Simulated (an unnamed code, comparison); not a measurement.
System: SrIrO₃ (orthorhombic perovskite), space group Pnma (No. 62).

Method: density functional and related methods for the ideal system with static nuclei, beside a published experiment (unnamed code).

- method: PBE+U, ferromagnetic state
- wave cutoff: 420 eV
- k mesh: 4x4x4

The measurement: literature, high-pressure synthesis; bulk crystal.

Describe the result: the comparison of calculated and measured values of the lattice constant. The cases: a; b; c.

The mean deviation, computed less measured, is 0.049 Å and the mean absolute deviation 0.049 Å; every computed value is too high. The largest miss is that of a: 5.680 computed against 5.600 Å measured. The values, computed (measured): a 5.680 (5.600); b 7.935 (7.890); c 5.603 (5.580).

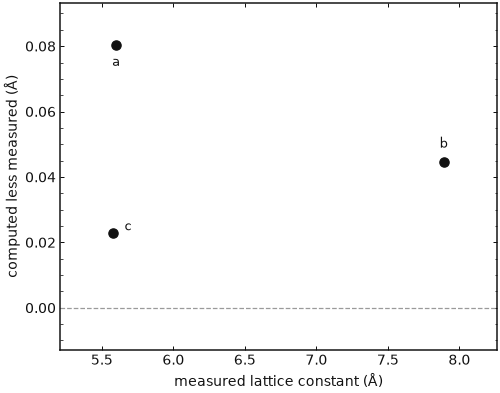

The deviations are plotted against the measured values.

Caveats: measured value quoted from an earlier experiment; about the measurement of a: literature value for bulk material synthesised at high pressure, rounded; same lattice constant of the same bulk phase in the same setting; measured value is rounded; about the measurement of b: literature value for bulk material synthesised at high pressure, rounded; same lattice constant of the same bulk phase, the long axis in both; about the measurement of c: literature value for bulk material synthesised at high pressure, rounded; same lattice constant of the same bulk phase in the same setting; measured value is rounded.

Notes kept with the whole set of runs made for this paper; some concern runs or levels that aren't shown here:
- Runs in an order other than the parallel one start from the cell relaxed with parallel moments.
- Several PBE runs start on purpose from the saved state of the run before and warn of a different spin seed; their moments stay within 0.005 μB of the ground state's.
- Several PBE+U runs start on purpose from the saved state of the run before and warn of a different spin seed; their moments stay within 0.005 μB of the ground state's.
- The PBE ground-state run lost its starting moments.
- Under +U the open shells can settle in a state that is not the lowest; the run searched for lower states on a coarse mesh only.
- Under PBE the start 'antiferromagnetic, in the primitive chemical cell' did not keep its moments' pattern (largest moment at the end 0.00 μB, energy +0.3 meV/atom against the lowest ranked state) and is left out of the ranking.
- Under PBE the start 'ferrimagnetic, in the primitive chemical cell' did not keep its moments' pattern (largest moment at the end 0.19 μB, energy -0.0 meV/atom against the lowest ranked state) and is left out of the ranking.
- Under PBE+U the start 'antiferromagnetic, in the primitive chemical cell' did not keep its moments' pattern (largest moment at the end 0.42 μB, energy +0.0 meV/atom against the lowest ranked state) and is left out of the ranking.
- Under PBE+U the start 'ferrimagnetic, in the primitive chemical cell' did not keep its moments' pattern (largest moment at the end 0.42 μB, energy +0.0 meV/atom against the lowest ranked state) and is left out of the ranking.
- the start cell is a database cell that was itself relaxed by computation, not a measured one; it is no yardstick for the cells computed here.

Wall times with 20 atoms in the input, where recorded: PBE+U fixed-volume relaxation, 26 s on 8 threads of Intel Xeon 6975P-C (Granite Rapids); PBE cell relaxation (2 runs), 4.4 to 5.7 min each on 8 threads of Arm Neoverse V1. Launch command: `dft run input.yaml --threads 8 --pin off --max-ram 22528MiB --backend cpu --events-out ev --progress --plain --runs-dir out`. The times give a sense of scale, and aren't a controlled comparison. The hosts were shared, and the unnamed code was a development build.
